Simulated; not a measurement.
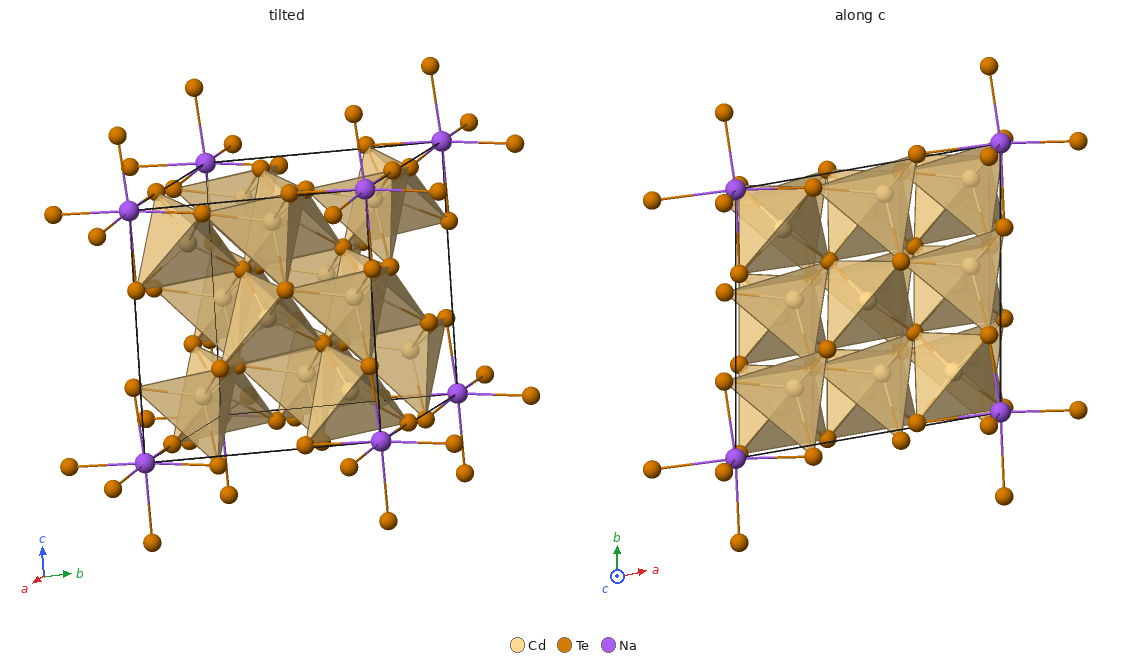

An orthographic polyhedral view of the structure, slightly off an axis and along the c axis. One simulation cell is outlined, and atoms on its boundary appear in each equivalent place. Some neighbours outside the box are added.

The lattice constants are a = 11.15 Å, b = 11.15 Å, c = 11.15 Å, α = 77.96°, β = 77.96°, γ = 77.96°.

Bonding distances used: Cd–Te up to 3.59 Å, Na–Te up to 3.95 Å (cut-off distances).

The composition is NaCd$_{18}$Te$_{18}$.

> Describe the environment of the Cd atoms.

Four Te in a distorted tetrahedral arrangement at about 2.8 to 2.9 Å.

> In how many dimensions do the bonds extend?

The bonds build a three-dimensional framework.

> Describe the polyhedra and their linking.

The polyhedra are CdTe4 tetrahedra; they share corners.

Its origin is a structure listed in the Materials Project, repeated into a supercell with a point defect put in. The atoms were relaxed in a fixed cell with DFT PBE, scalar-relativistic, plane waves, PAW.

The PBE relaxation behind this (37 atoms in its input) took 7.1 min of wall time on 4 threads of virtual AMD Turin (Zen 5), with a peak memory of 7.9 GiB. The host was shared, so the time is rough. The program was a development build.
